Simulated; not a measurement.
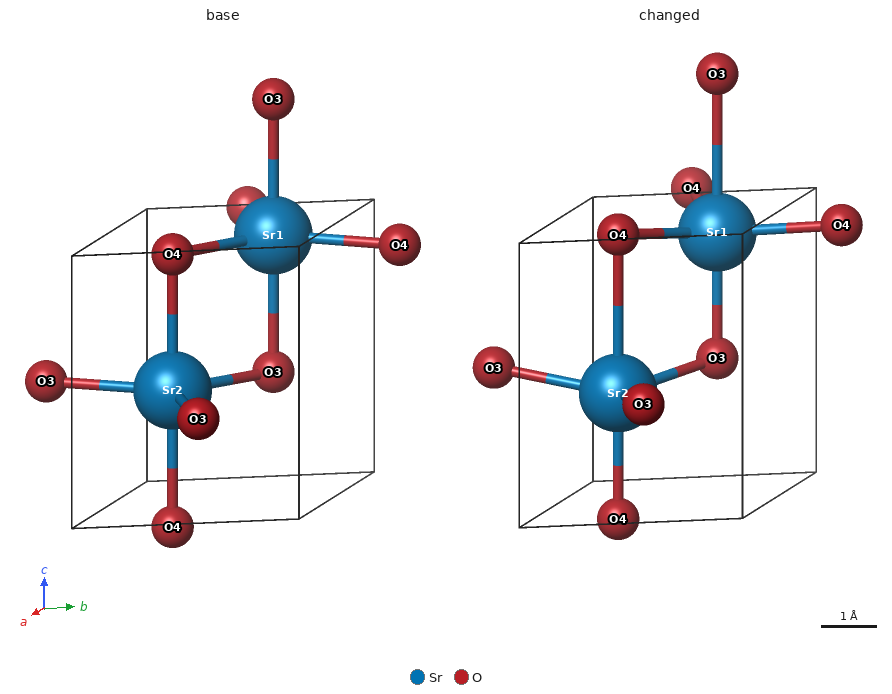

Left: a symmetric starting cell of SrO. Right: the same structure after one change, at the same scale. The picture is a ball-and-stick view of the cell of the calculation, seen slightly off an axis.

Method: DFT PBEsol, scalar-relativistic, plane waves, PAW. Settings: plane-wave cutoff 420 eV; k-point mesh 9 × 9 × 6; occupations gaussian; smearing width 0.02 eV; no spin polarisation.

Question: What distinguishes the right structure from the left one?

Answer: The cell is strained by +4.3 % along c and −1.7 % across it (volume +0.9 %) and atoms are displaced by 0.16 Å relative to the cell: O3 0.16 Å along +c, Sr1 0.16 Å along −c. No relaxation follows. The starting cell wasn't computed here and needn't be at equilibrium, so the pressure needn't be due to the change alone.

Question: And its effect?

Answer: Near-neighbour distances before and after: O–Sr 2.571 → 2.996 Å, O–Sr 2.584 → 2.383 Å, O–Sr 2.468 → 2.447 Å. The space group stays P6_3mc (No. 186). The pressure is −1.0 GPa (not all of it need come from the change, since the unchanged cell can be under pressure at this level too). The principal stresses (compression positive) are −0.2 GPa along c and −1.4 GPa across it. The largest forces, 0.38 eV/Å, act on Sr1, Sr2, O3 and O4; on Sr1 it points along +c. The forces point straight back along the displacements (cosine −1.00).

Timing: the PBEsol single point behind this (4 atoms in its input) took 4.8 s of wall time on one thread (processor not recorded). The program was a development build.
